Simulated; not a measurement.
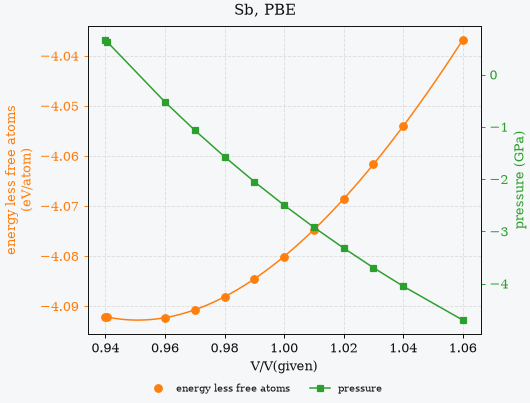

Energy less free atoms and pressure against V/V(given) for Sb, space group Pm-3m (No. 221).

V(given) is 31.55 Å³/atom.

A third-order Birch–Murnaghan fit gives V0 = 30.00 Å³/atom, B0 = 56 GPa and B′ = 4.8. The energy less free atoms is −4.0921 eV/atom at V/V(given) 0.9400 and −4.0368 eV/atom at 1.0600; the lowest computed point is at V/V(given) 0.9600 (−4.0923 eV/atom), in a single well. The pressure falls from 0.666 GPa at V/V(given) 0.9400 to −4.695 GPa at 1.0600, and changes sign near 0.951.

Method: periodic Kohn-Sham DFT of a crystal at fixed atoms, scaled to the stated factor times the given cell; pressure positive in compression, energy less spherical unpolarised free atoms. Level: PBE.

method all-electron LAPW; relativity scalar; k mesh 13×13×13; occupations Fermi–Dirac; smearing width 0.05 eV; basis error target 1 (meV/atom); nucleus Gaussian.

The given structure:
```cif
data_structure
_symmetry_space_group_name_H-M 'P 1'
_symmetry_Int_Tables_number 1
_cell_length_a 3.1600
_cell_length_b 3.1600
_cell_length_c 3.1600
_cell_angle_alpha 90.000
_cell_angle_beta 90.000
_cell_angle_gamma 90.000
_cell_volume 31.55
loop_
_atom_site_label
_atom_site_type_symbol
_atom_site_fract_x
_atom_site_fract_y
_atom_site_fract_z
_atom_site_occupancy
Sb1 Sb 0.00000 0.00000 0.00000 1
```

Keep in mind: no spin-orbit coupling on heavy atoms.

Time and hardware: 12 timed runs behind this took 3 to 4.7 s of wall time each (median 3.6 s), on one thread of Intel Xeon 6975P-C (Granite Rapids). Launch command: `dft run input.yaml --threads 1 --pin off --max-ram 3072MiB --backend cpu --events-out ev --progress --plain --runs-dir out`. The hosts were shared, so the times are rough. The program was a development build.
